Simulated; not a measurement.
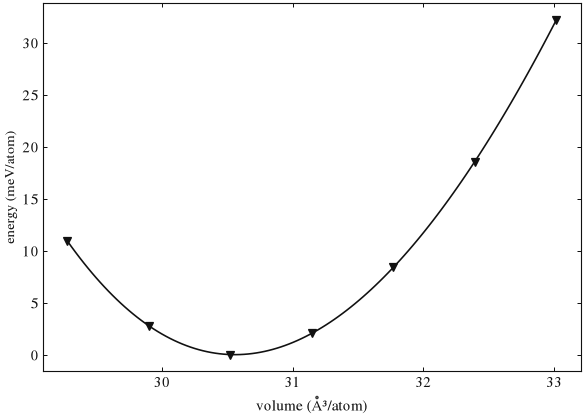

The plot gives the computed energy against volume for Te, space group R-3m (No. 166).

Structure:
```cif
data_structure
_symmetry_space_group_name_H-M 'P 1'
_symmetry_Int_Tables_number 1
_cell_length_a 3.1542
_cell_length_b 3.1542
_cell_length_c 3.1542
_cell_angle_alpha 93.951
_cell_angle_beta 93.951
_cell_angle_gamma 93.951
_cell_volume 31.15
loop_
_atom_site_label
_atom_site_type_symbol
_atom_site_fract_x
_atom_site_fract_y
_atom_site_fract_z
_atom_site_occupancy
Te1 Te 0.50000 0.50000 0.50000 1
```

Method: plane-wave DFT, no spin polarisation; energies at scaled volumes of the given cell, shape and fractions fixed, counted from the fit's minimum, third-order Birch-Murnaghan fit. Level: LDA.

k mesh 9×9×9; occupations Fermi–Dirac; smearing width 0.05 eV; potentials built-in PAW; wave cutoff 420 eV; density cutoff 1680 eV.

This calculation gives: equilibrium volume 30.56 Å³/atom and bulk modulus 60.2 GPa.

Now the level changes from LDA to r2SCAN. The second calculation uses wave cutoff 500.0 eV. Predict the effect.

The equilibrium volume rises from 30.56 to 32.31 Å³/atom (+5.7 %) and the bulk modulus falls from 60.2 to 53.4 GPa (−11 %).

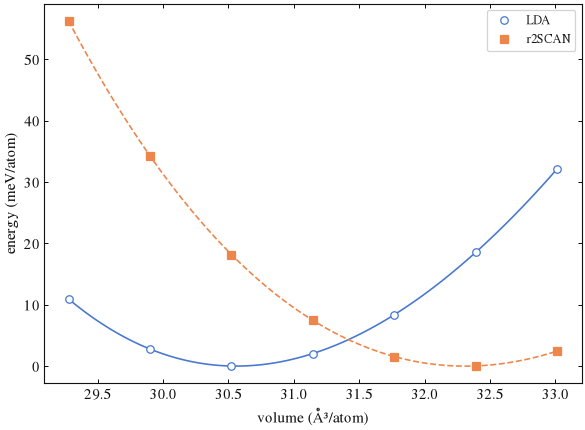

The two results together.

For both, limits of the calculation: the atomic fractions, and in a volume scan the shape, are frozen while scaling, which makes layered, chain and framework solids too stiff.

V0 and the bulk modulus come from third-order Birch–Murnaghan fits.

Wall-clock times: LDA single point (7 runs), 1 to 2 s each; r2SCAN single point (7 runs), 2.1 to 2.8 s each; LDA equation of state, 9.5 s; r2SCAN equation of state, 16 s. They ran on 2 threads of Arm Neoverse V1. The times give a sense of scale, and aren't a controlled comparison. The hosts were shared, and the program was a development build.
